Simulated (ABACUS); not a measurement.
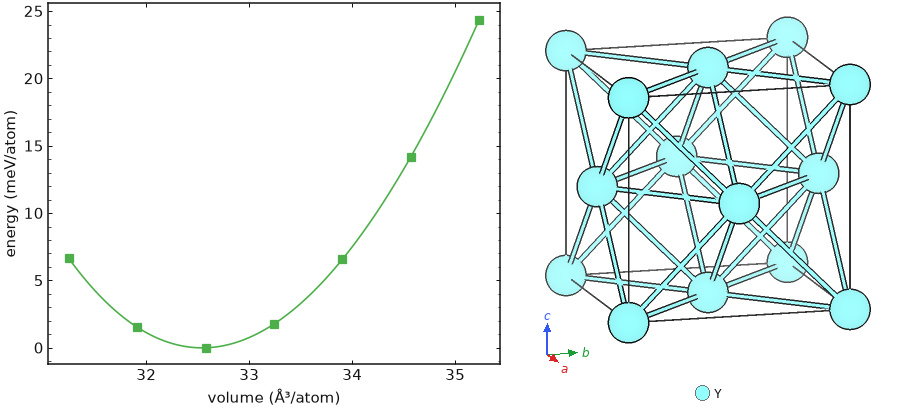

Plotted: energy against volume for Y, space group Fm-3m (No. 225). The conventional cell is drawn beside the plot.

Starting cell:
```cif
data_structure
_symmetry_space_group_name_H-M 'P 1'
_symmetry_Int_Tables_number 1
_cell_length_a 3.6091
_cell_length_b 3.6091
_cell_length_c 3.6091
_cell_angle_alpha 60.000
_cell_angle_beta 60.000
_cell_angle_gamma 60.000
_cell_volume 33.24
loop_
_atom_site_label
_atom_site_type_symbol
_atom_site_fract_x
_atom_site_fract_y
_atom_site_fract_z
_atom_site_occupancy
Y1 Y 0.00000 0.00000 0.00000 1
```

How it was computed, with ABACUS 3.10.1: DFT in plane waves or numerical atomic orbitals with pseudopotentials, no spin polarisation; energies at scaled volumes of the given cell, shape and fractions fixed, counted from the fit's minimum, third-order Birch-Murnaghan fit. Level: PBE.

- k mesh: 9×9×9
- occupations: Fermi–Dirac
- smearing width: 0.05 eV
- potentials: PseudoDojo NC SR 0.4.1 PBE standard
- wave cutoff: 993.2 eV
- density cutoff: 3973 eV
- program settings: basis pw

From this curve and the settings, what does the calculation give for the pressure at the same points?

The pressure falls from 1.68 GPa at volume 31.25 Å³/atom to −2.76 GPa at 35.23 Å³/atom, and changes sign near 32.52 Å³/atom.

```csv
volume (Å³/atom),pressure (GPa)
31.25,1.68
31.91,0.78
32.58,-0.07
33.24,-0.81
33.91,-1.51
34.57,-2.16
35.23,-2.76
```

Timing: 8 timed runs behind this (PBE equation of state) needed 3.4 to 26 s of wall time each (median 3.7 s), on 4 MPI ranks of Intel Xeon Platinum 8488C (Sapphire Rapids). Launch command: `OMP_NUM_THREADS=1 mpirun -np 4 abacus > log`. The hosts were shared with other jobs, which can slow a run.
